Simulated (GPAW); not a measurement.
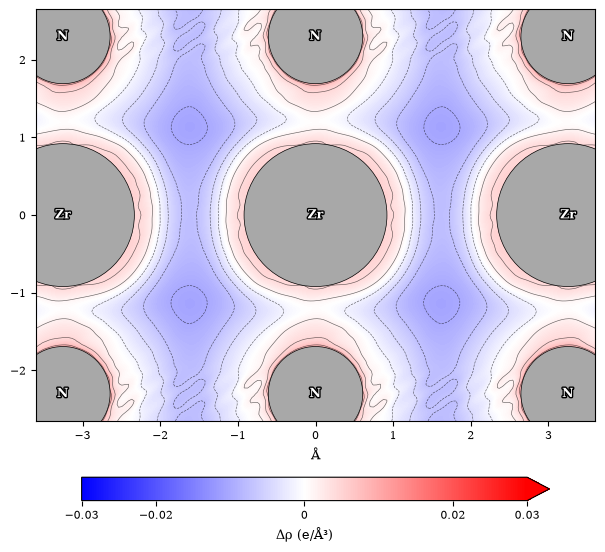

ZrN. Difference of the valence pseudo-densities of two functionals at the same geometry, on the (011̄) plane of the calculation cell: one of BLYP and REVPBE less the other.

Both computed with GPAW (plane waves, PAW), on the same k-point mesh. Grey discs cover the atomic cores.

```
Zr N
1.0
     0.00000    2.30000    2.30000
     2.30000    0.00000    2.30000
     2.30000    2.30000    0.00000
Zr N
1 1
Cartesian
  2.3000 2.3000 2.3000
  0.0000 0.0000 0.0000
```

### Which was subtracted from which, and what does the map show?

It is BLYP less REVPBE. Against REVPBE, BLYP gives less density in the space between the atoms (−0.005 e/Å³ on average).

Time and hardware: of two timed runs behind this (inputs of 2 atoms), the shorter needed 60 s of wall time and the longer 64 s, on one thread of Arm Neoverse V1. The hosts were shared with other jobs.
